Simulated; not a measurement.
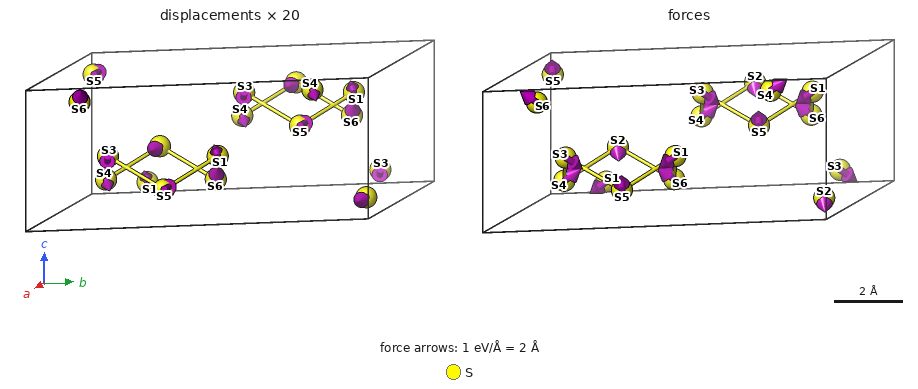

Left: crystalline S (built on the database structure type), with purple arrows for the displacements applied to it (without the part that the change of the cell carries along). Right: the displaced structure with the computed forces. Besides, the cell is strained by +3.0 % along a and none across it (volume +3.0 %). Style: ball-and-stick. Shown: the conventional cell (3 times the calculation's cell), slightly off an axis. Lengths and directions refer to the drawn axes.

Theory: DFT, HSE06, plane waves, PAW. Set-up: plane-wave cutoff 420 eV; k-point mesh 4 × 4 × 4; occupations fixed; no spin polarisation.

> Where do the forces point?

Atoms are displaced by up to 0.05 Å (root mean square over those that move 0.04 Å) relative to the cell: S2 0.05 Å along +a. No relaxation follows. The space group (tolerance 0.01 Å) goes from R-3 (No. 148) to P-1 (No. 2). It lowers the energy by 5.0 meV per atom. Pressure: 0.2 GPa before, −0.1 GPa after. The principal stresses (compression positive) are 1.1 GPa along c, −0.4 GPa along [1 2 0], −1.0 GPa along a. The largest forces, 0.36 eV/Å, act on 6 atoms; on S3 it points roughly along [0 1 −2]. The forces point along the displacements, not back (cosine 0.57). The band gap goes from 2.93 to 2.87 eV.

Time and hardware: of two timed runs behind this (HSE06 single point; inputs of 6 atoms), the shorter needed 60 s of wall time and the longer 1.7 min, on 4 threads of Arm Neoverse V1. Launch command: `dft run input.yaml --threads 4 --pin off --max-ram 4608MiB --backend cpu --events-out ev --progress --plain --runs-dir out`. The hosts were shared, so the times are rough. The program was a development build.
